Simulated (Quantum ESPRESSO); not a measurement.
# Energy of TaN along an even scaling of the cell

System: TaN (Fm-3m, 2 atoms in the cell).
Method: Kohn-Sham DFT of a periodic cell, LDA, GBRV 1.5 LDA, no spin polarisation (Quantum ESPRESSO 7.5).

The 7 runs differ only in the geometry, by an even scaling of the cell at fixed fractional positions. The structure derives from a Materials Project entry.

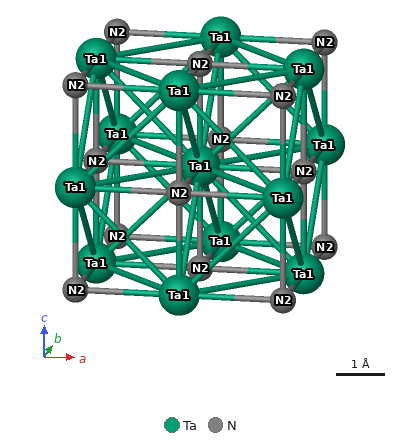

Figure 1. The structure of run 4 (ball-and-stick view of the cell 4 times as large as that of the calculation, set on its symmetry axes, seen slightly off an axis; atoms are numbered from 1 in the order of the input).

## Input of run 4
```
&CONTROL
  calculation = 'scf'
  prefix = 'pwscf'
  outdir = './tmp'
  pseudo_dir = './pseudo'
  tstress = .true.
  disk_io = 'nowf'
/
&SYSTEM
  ibrav = 0
  nat = 2
  ntyp = 2
  ecutwfc = 56
  ecutrho = 448
  nbnd = 15
  occupations = 'smearing'
  smearing = 'fd'
  degauss = 0.00367493
/
&ELECTRONS
  conv_thr = 4d-10
  electron_maxstep = 120
  mixing_beta = 0.5
/
ATOMIC_SPECIES
Ta   180.9479 ta_lda_v1.uspp.F.UPF
N     14.0070 n_lda_v1.2.uspp.F.UPF
CELL_PARAMETERS angstrom
   0.0000000000    2.2113230000    2.2113230000
   2.2113230000    0.0000000000    2.2113230000
   2.2113230000    2.2113230000    0.0000000000
ATOMIC_POSITIONS crystal
Ta     0.5000000000    0.5000000000    0.5000000000
N      0.0000000000    0.0000000000    0.0000000000
K_POINTS automatic
10 10 10 0 0 0
```

Command:
```bash
OMP_NUM_THREADS=1 mpirun -n 2 pw.x -nk 2 -in pw.in > pw.out
```

Run 2 differs from it as follows:
```diff
-   0.0000000000    2.2113230000    2.2113230000
-   2.2113230000    0.0000000000    2.2113230000
-   2.2113230000    2.2113230000    0.0000000000
+   0.0000000000    2.1814365931    2.1814365931
+   2.1814365931    0.0000000000    2.1814365931
+   2.1814365931    2.1814365931    0.0000000000
```

## Results, with one run withheld

| run | volume per atom (Å³) | free energy per atom, from the lowest run given (meV) | pressure (GPa) |
| --- | --- | --- | --- |
| 1 | 10.164 | 0.00 | 4.47 |
| 2 | 10.381 | ? | ? |
| 3 | 10.597 | 8.58 | −10.62 |
| 4 | 10.813 | 27.06 | −16.97 |
| 5 | 11.030 | 53.62 | −22.64 |
| 6 | 11.246 | 87.41 | −27.68 |
| 7 | 11.462 | 127.61 | −32.17 |

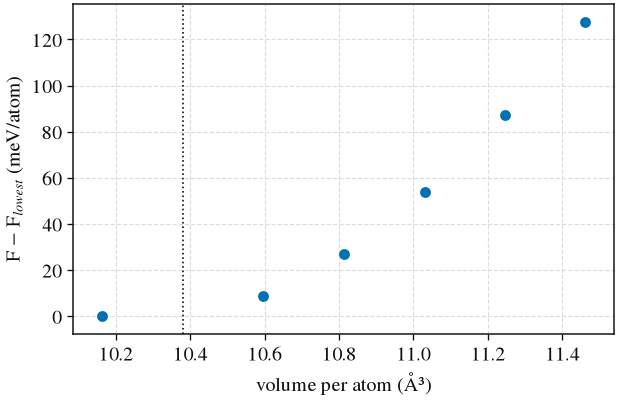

Figure 2. Free energy per atom of the runs given; the dotted line marks run 2.

What should run 2 give?

A cubic polynomial in V^(−2/3) (the Birch–Murnaghan form), fitted to the 6 runs given, misses them by at most 0.04 meV per atom. With x = V^(−2/3) − 0.20377 Å⁻², it reads F = 33.432 − 9173.4 x + 5.9379e+05 x² + 5.2302e+05 x³ (meV per atom). At run 2 it gives −0.77 meV per atom, and the run itself gives −0.79. The slope of the fit gives a pressure −dF/dV of −3.34 GPa there, and the run prints −3.50 GPa. The two needn't agree exactly: the fit is approximate, and the printed stress carries an error of its own. The fit has its minimum at 10.287 Å³ per atom, where V d²F/dV² gives 375 GPa: the bulk modulus at this level, since symmetry fixes the shape and the positions.

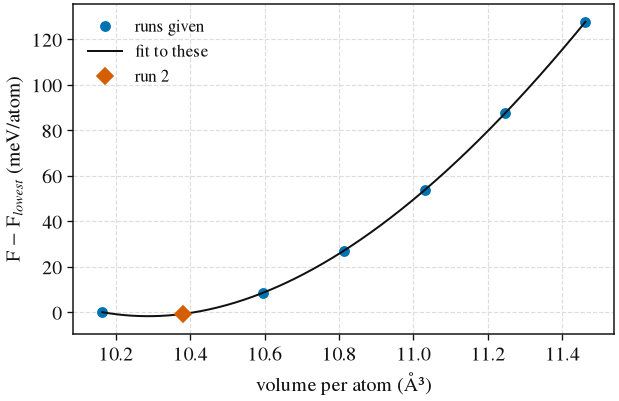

Figure 3. The fit and the withheld run.

## Some lines of the output (run 2)
```
[...]
     number of k points=    47  Fermi-Dirac smearing, width (Ry)=  0.0037
     total energy              =    -162.05664412 Ry
     total energy              =    -162.19473910 Ry
     total energy              =    -162.23991575 Ry
     total energy              =    -162.24024765 Ry
     total energy              =    -162.24037357 Ry
     total energy              =    -162.24038000 Ry
     total energy              =    -162.24037898 Ry
     total energy              =    -162.24037926 Ry
     the Fermi energy is    21.8943 ev
!    total energy              =    -162.24037926 Ry
     The total energy is F=E-TS. E is the sum of the following terms:
     Computing stress (Cartesian axis) and pressure
          total   stress  (Ry/bohr**3)                   (kbar)     P=      -35.04
```

Notes on the run: negative rho. Spin–orbit coupling is left out, which matters for Ta.

Run times: 7 timed runs behind this (LDA single point; inputs of 2 atoms) took 9.4 to 11 s of wall time each (median 10 s), on 2 MPI ranks of Arm Neoverse V1. The hosts were shared with other jobs, which can slow a run.
